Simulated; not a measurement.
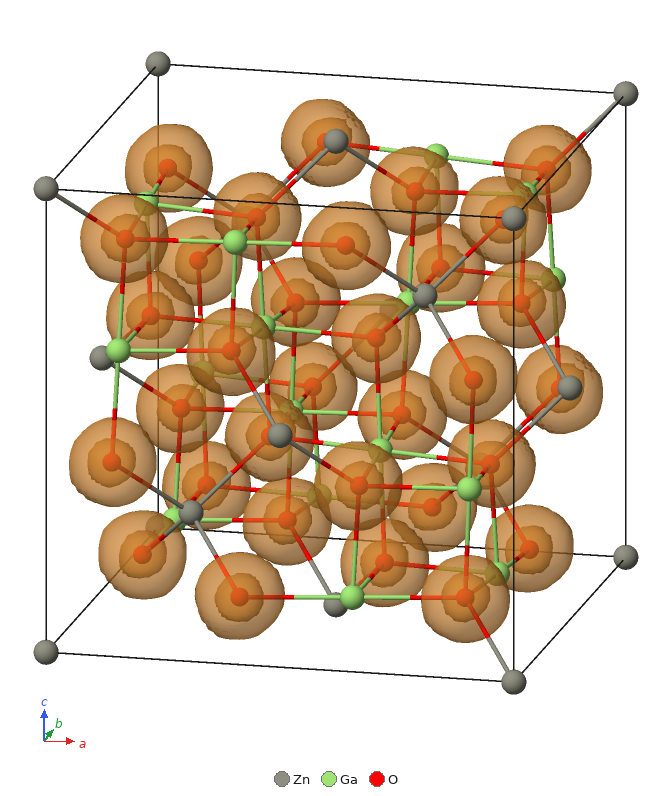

Figure 1: ZnGa2O4. Isosurface of the ELF at 0.75 (orange), seen slightly off an axis. Only the valence region is drawn (cores and ρ < 0.01 e/Å³ removed). Sticks mark near contacts.

Space group Fd-3m; a cell that goes back to a database of computed crystals (as listed there, or changed since), not necessarily the ambient phase; started from the database structure prototype, which need not be the ambient phase.

These are results of DFT, PBE, plane waves, PAW, not measurements.

Core electrons are frozen (PAW), and the valence fields are smoothed inside the atomic spheres.

ZnGa2O4, 56 atoms, a = 8.45 Å, b = 8.45 Å, c = 8.45 Å, α = 90.00°, β = 90.00°, γ = 90.00°.

What do the ELF domains correspond to?

Answer. At this value the surface marks out 32 regions wrapped around O (the valence shell of each), counted in one cell of 56 atoms. Regions shared between cells count once. Profiles from the grid: Zn–O (2.00 Å): the ELF peaks at about 0.85 in the valence shell of O, 0.6 Å from its nucleus, and is about 0.25 at the midpoint: no shared electron pair shows on this line. Ga–O (2.02 Å): the ELF peaks at about 0.85 in the valence shell of O, 0.6 Å from its nucleus, and is about 0.30 at the midpoint.

Does the calculation give a band gap?

Answer. It is gapped, with a Kohn–Sham gap of 2.3 eV at the computed k-points, an upper bound to the gap of this method.

The PBE relaxation behind this (14 atoms in its input) took 7.5 s on one NVIDIA H100 GPU, with 2 threads of AMD EPYC 7R13 (Zen 3). The host was shared, so the time is rough. The program was a development build.
